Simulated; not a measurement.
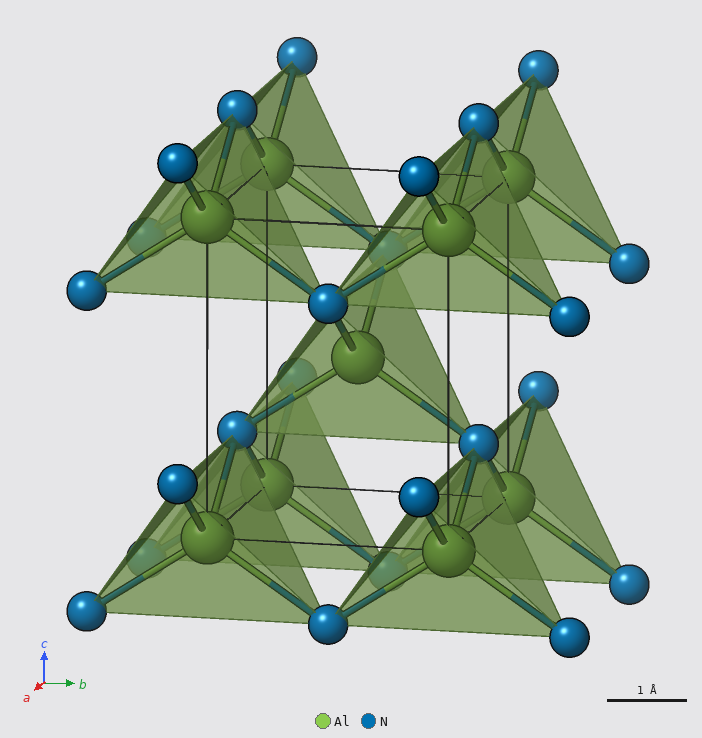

A polyhedral picture of a crystal structure, seen slightly off an axis. One conventional unit cell is framed, with atoms on its boundary repeated. Some neighbours outside the box are added.

AlN, space group I-4m2 (No. 119), a = 3.187 Å, b = 3.187 Å, c = 4.214 Å, α = 90.00°, β = 90.00°, γ = 90.00°. Its origin is a structure listed in the Materials Project. The cell was then strained or its atoms displaced on purpose. A calculation with the program used it as input.

This one geometry was computed with an electronic-structure code (DFT, plane waves, PAW) at three levels of theory: HSE06, PBE and r2SCAN. It was relaxed with r2SCAN and then strained.

### Which level gives the highest pressure at this volume, and what does that say about its equilibrium volume?

Highest: PBE (-0.9 GPa), which points to the largest equilibrium volume. Lowest, with the smallest volume: HSE06 (-6.1 GPa). Levels within 0.5 GPa of each other can't be told apart.

### How does the band gap change with the level of theory?

PBE: a gap of 2.99 eV, indirect; r2SCAN: a gap of 3.59 eV, indirect; HSE06: a gap of 4.19 eV, indirect.

### Collect the results in a table.

| level | cutoff (eV) | k-mesh of the run's cell | gap (eV) | pressure (GPa) |
| --- | --- | --- | --- | --- |
| HSE06 | 420 | 8×8×8 | 4.19 | -6.1 |
| PBE | 420 | 10×10×10 | 2.99 | -0.9 |
| r2SCAN | 500 | 10×10×10 | 3.59 | -5.4 |

Gaps are taken on the k-mesh, the band path or extra points of each run.

Wall-clock times with 2 atoms in the input: PBE single point, 0.63 s; r2SCAN single point, 1.3 s; HSE06 single point, 14 s. They ran on 4 threads of Arm Neoverse V2. Launch command: `dft run input.yaml --threads 4 --pin off --max-ram 5529MiB --backend cpu --events-out ev --progress --plain --runs-dir out`. Each time covers all that its run computed. The hosts were shared with other jobs. The program was a development build.
